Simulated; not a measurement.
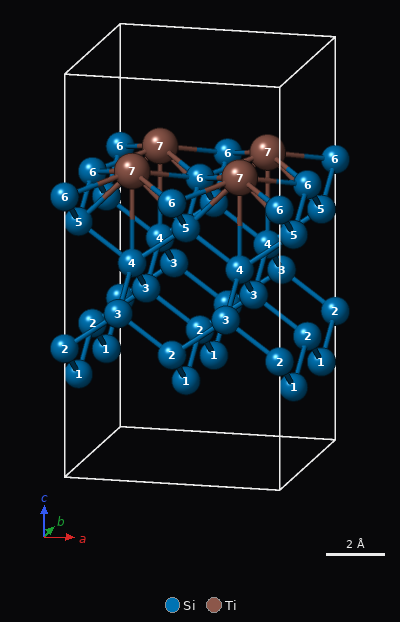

*The input geometry (ball-and-stick view of the 2 × 2 repeat of the cell, with the vacuum cut short, seen slightly off an axis; atoms are numbered from 1 in the order of the input). An atom can appear more than once, as a periodic image.*

**TiSi6: geometry relaxation (part 1 of 4)**

The run: geometry relaxation of TiSi6 (slab, 7 atoms in the cell). Method and program: DFT PBEsol, scalar-relativistic, plane waves, PAW, spin-polarised.

The structure derives from an entry of the Crystallography Open Database. The input holds or restrains some coordinates. It belongs to a series of runs on one base structure; here: Ti put at a hollow Si-Si site. Figures and captions count atoms from 1; the log counts them from 0 in places.

Input file
```yaml
crystal:
  lattice:
    - [3.8417168286, 0.0, 0.0]
    - [0.0, 3.8417168286, 0.0]
    - [0.0, 0.0, 25.7912600522]
  atoms:
    - { symbol: Si, position: [0.0, 0.5, 0.3295690084] }
    - { symbol: Si, position: [0.0, 0.0, 0.3822322752] }
    - { symbol: Si, position: [0.5, 0.0, 0.4348955421] }
    - { symbol: Si, position: [0.5, 0.5, 0.4872505127] }
    - { symbol: Si, position: [0.0, 0.5, 0.5400001606] }
    - { symbol: Si, position: [0.0, 0.0, 0.5916358895] }
    - { symbol: Ti, position: [0.5, 0.5, 0.6141241277], spin: 2.0 }
basis:
  ecutwfc: 420
kpoints:
  mp_grid: { grid: [8, 8, 1] }
hamiltonian:
  xc: pbesol
scf:
  occupations: { method: gaussian, width: 0.05 }
output:
  forces: true
  eigenvalues: true
  populations: true
  write_density: true
  write_potential: true
  elf: true
  volumetric_format: npy
magnetization:
  spin_polarized: true
relax:
  adjacent_minimum: "off"
  f_tol: 0.03
  max_steps: 70
  constraints: [{ sites: [0, 1, 2] }]
efield:
  axis: 3
  dipole_correction: true
  ramp_width: 0.04
```

Command:
```bash
dft run input.yaml --threads 2 --pin off --max-ram 5120MiB --backend cpu --events-out ev --progress --plain --runs-dir out
```

What the program printed
```
Engine: dft, x86_64-unknown-linux-gnu
Pseudopotentials: kind: paw
Pseudopotential: Si, paw, valence charge 4, recommended cutoff 420 eV (normal), Si.paw
Pseudopotential: Ti, paw, valence charge 12, recommended cutoff 420 eV (normal), Ti.paw
Functional definition: PBEsol
  exchange = pbesol_x
  correlation = pbesol_c
Crystal: 7 atoms, lattice volume = 380.648 Å³
Basis set: ecut = 420 eV, 7511 PW (Γ), exchange–correlation on 54×54×360 points (8 copies of the dense FFT grid, shifted against one another)
Bands: 26, of which v1, the nominal top of the filled ones, is band 18 counted from 1 (17 counted from 0)
Symmetry: 4 space group operations
k-points: 25 of 64
Non-local potential: Si, projectors of the file, l = 0: 2, l = 1: 2, l = 2: 2
Non-local potential: Ti, projectors of the file, l = 0: 3, l = 1: 2, l = 2: 3, l = 3: 1
PAW form: soft (Blöchl's): semilocal exchange-correlation on the pseudo side does not see the compensation charge
PAW frozen core: Si, regenerated for the run's functional, and the local potential with it (the file was generated under x = pbe(κ = 0.804, μ = 0.2195149727645171), c = pbe(β = 0.06672455060314922))
PAW frozen core: Ti, regenerated for the run's functional, and the local potential with it (the file was generated under x = pbe(κ = 0.804, μ = 0.2195149727645171), c = pbe(β = 0.06672455060314922))
PAW one-centre angular grid: Si, 110 points (default); XC on 64 Gauss nodes
PAW one-centre angular grid: Ti, 590 points (default); XC on 64 Gauss nodes
Initial density: superposition of atomic densities (neutral atoms: chi_scale 0, normalization atom)
Starting moments: Σ|m| = 2 μB on 1 of 7 sites
Initial wavefunctions: pseudopotential atomic-orbital guess
Functional: x = pbesol(κ = 0.804, μ = 0.12345679012345678), c = pbesol(β = 0.046)
SCF iter   1: F=—  HF=-6200.295870 eV  |F-HF|=—  |Δ(HF+E_count)|=         —  Δρ=1.76e-2 (↑1.76e-2 ↓1.28e-2)  dr2=5.77e0  dr2_m=2.65e-1  M=1.555 μB ∫|m|=1.660 μB  β_m=1.00  ethr=3.10e-3  p=-0.000 e·Å  D=-2.31e-7 V/Å  ΔV_dip=0.00 eV  dr2_dipole=2.97e-1  V_vac-E_F(+/−)=6.37/6.37 eV  ⟨swp⟩=9.6  Hψ=8648  notcnv=0
Mixer restart at iter 1: flushing history
efield: sawtooth ramp at fractional position 0.9518 (placed from the atoms, in the widest stretch of the axis that holds none; the zero of the levels goes with the place), width 0.0400; the density the first Hamiltonian is built on has a dipole p = -0.000 e·Å; the dipole correction subtracts the counter field D = -2.31e-7 V/Å, which shifts the + side's vacuum level by +0.00 eV against the − side's; the planar-averaged density in the ramp window peaks in size at 1.1e-6 e/Å³
preconditioner: auto → LDOS  [metal: Δε(μ)=0.023 eV  Ē_g=6.644 eV  σ=0.050 eV  W_gap=0.24  n_scr=42 (ndim 8)  ℏωp=10.1 eV  f_vac=0.540  D(μ)=5.36/eV (n_scr^D=12)]
spin=Collinear: LDOS preconditioning applied to the charge; magnetization (m = ρ↑ − ρ↓) channel mixes plain (no charge-response kernel on spin).
SCF iter   2: F=—  HF=-6199.772769 eV  |F-HF|=—  |Δ(HF+E_count)|=   5.23e-1  Δρ=9.70e-3 (↑9.70e-3 ↓9.18e-3)  dr2=3.59e0  dr2_m=2.47e-3  M=1.583 μB ∫|m|=1.687 μB  β_m=0.47  ethr=3.10e-3  p=0.051 e·Å  D=2.44e-2 V/Å  ΔV_dip=-0.63 eV  dr2_dipole=3.38e-1  V_vac-E_F(+/−)=5.56/6.19 eV  ⟨swp⟩=2.1  Hψ=1961  notcnv=0  defer=87
density mixer auto → msr1: a metal under ldos (density of states about μ 1.21 of a free-electron gas's, 42 screened modes)
SCF iter   3: F=—  HF=-6199.189849 eV  |F-HF|=—  |Δ(HF+E_count)|=   5.83e-1  Δρ=7.60e-3 (↑4.19e-3 ↓7.60e-3)  dr2=4.73e-1  dr2_m=9.92e-2  M=1.564 μB ∫|m|=1.692 μB  β_m=0.73  ethr=3.10e-3  p=0.149 e·Å  D=7.07e-2 V/Å  ΔV_dip=-1.82 eV  dr2_dipole=6.51e-2  V_vac-E_F(+/−)=4.01/5.84 eV  ⟨swp⟩=3.0  Hψ=2275  notcnv=0  defer=109
SCF iter   4: F=—  HF=-6199.284554 eV  |F-HF|=—  |Δ(HF+E_count)|=   9.47e-2  Δρ=9.38e-4 (↑7.03e-4 ↓9.38e-4)  dr2=2.47e-2  dr2_m=1.34e-3  M=1.519 μB ∫|m|=1.655 μB  β_m=0.82  ethr=1.31e-3  p=0.174 e·Å  D=8.29e-2 V/Å  ΔV_dip=-2.14 eV  dr2_dipole=1.48e-3  V_vac-E_F(+/−)=3.54/5.68 eV  ⟨swp⟩=2.5  Hψ=2000  notcnv=0  defer=102
SCF iter   5: F=—  HF=-6199.289757 eV  |F-HF|=—  |Δ(HF+E_count)|=         —  Δρ=7.33e-4 (↑7.33e-4 ↓2.58e-4)  dr2=8.09e-3  dr2_m=6.38e-4  M=1.537 μB ∫|m|=1.673 μB  β_m=0.82  ethr=6.87e-5  p=0.183 e·Å  D=8.68e-2 V/Å  ΔV_dip=-2.24 eV  dr2_dipole=3.27e-3  V_vac-E_F(+/−)=3.36/5.60 eV  ⟨swp⟩=2.7  Hψ=2436  notcnv=0  defer=103
SCF iter   6: F=—  HF=-6199.289938 eV  |F-HF|=—  |Δ(HF+E_count)|=   1.81e-4  Δρ=2.01e-4 (↑2.01e-4 ↓9.34e-5)  dr2=3.12e-4  dr2_m=5.01e-5  M=1.523 μB ∫|m|=1.661 μB  β_m=0.76  ethr=2.25e-5  p=0.180 e·Å  D=8.55e-2 V/Å  ΔV_dip=-2.20 eV  dr2_dipole=4.76e-5  V_vac-E_F(+/−)=3.38/5.58 eV  ⟨swp⟩=2.2  Hψ=1771  notcnv=0  defer=103
SCF iter   7: F=—  HF=-6199.289950 eV  |F-HF|=—  |Δ(HF+E_count)|=   1.27e-5  Δρ=7.55e-5 (↑7.55e-5 ↓3.64e-5)  dr2=1.22e-4  dr2_m=6.70e-6  M=1.526 μB ∫|m|=1.665 μB  β_m=0.79  ethr=8.67e-7  p=0.180 e·Å  D=8.55e-2 V/Å  ΔV_dip=-2.21 eV  dr2_dipole=5.72e-5  V_vac-E_F(+/−)=3.37/5.57 eV  ⟨swp⟩=2.5  Hψ=2150  notcnv=0  defer=103
SCF iter   8: F=—  HF=-6199.289962 eV  |F-HF|=—  |Δ(HF+E_count)|=   1.13e-5  Δρ=1.76e-5 (↑1.23e-5 ↓1.76e-5)  dr2=4.55e-6  dr2_m=5.03e-7  M=1.524 μB ∫|m|=1.664 μB  β_m=0.88  ethr=3.38e-7  p=0.179 e·Å  D=8.52e-2 V/Å  ΔV_dip=-2.20 eV  dr2_dipole=1.09e-8  V_vac-E_F(+/−)=3.37/5.56 eV  ⟨swp⟩=2.1  Hψ=1617  notcnv=0  defer=103
SCF iter   9: F=-6199.289954 eV  HF=-6199.289965 eV  |F-HF|=1.13e-5  |Δ(HF+E_count)|=   3.55e-6  Δρ=1.18e-5 (↑1.11e-5 ↓1.18e-5)  dr2=9.25e-6  dr2_m=1.88e-7  M=1.523 μB ∫|m|=1.664 μB  ethr=1.26e-8  p=0.179 e·Å  D=8.51e-2 V/Å  ΔV_dip=-2.20 eV  dr2_dipole=3.07e-6  V_vac-E_F(+/−)=3.37/5.56 eV  ⟨swp⟩=21.7  Hψ=14221  notcnv=0
SCF 1 converged in 9 iterations: F = -6199.289954 eV  dr2 = 9.25e-6
  greatest PAW one-centre occupation: 0.999 electrons in one spin orbital (limit 2), on the Ti atom at site 6 (counted from 0), in its partial waves of l = 0
relax step   1: F+E_penalty+E_count = -6199.28995401 eV  Δ(F+E_penalty+E_count) = +0.000e0 eV  max|allowed force component| = 1.743e0 eV/Å  Δτ_max = 0.0000 Å  (9 SCF iters, dr2 threshold 2.25e-5 eV, accepted)
Initial density: handed on by an earlier stage of this run
Starting moments: Σ|m| = 2 μB on 1 of 7 sites; this step starts from the density that it was given
Initial wavefunctions: those handed on with the density
iter 1 solved again at ethr=2.85e-4 eV; its pass at ethr=3.10e-3 eV (dr2=1.03e-1 eV) is discarded
```

Time and hardware: the PBEsol relaxation behind this (7 atoms in its input) took 2.4 min (wall time) on 2 threads of Intel Xeon 6975P-C (Granite Rapids), with a peak memory of 0.88 GiB. The host was shared, so the time is rough. The program was a development build.
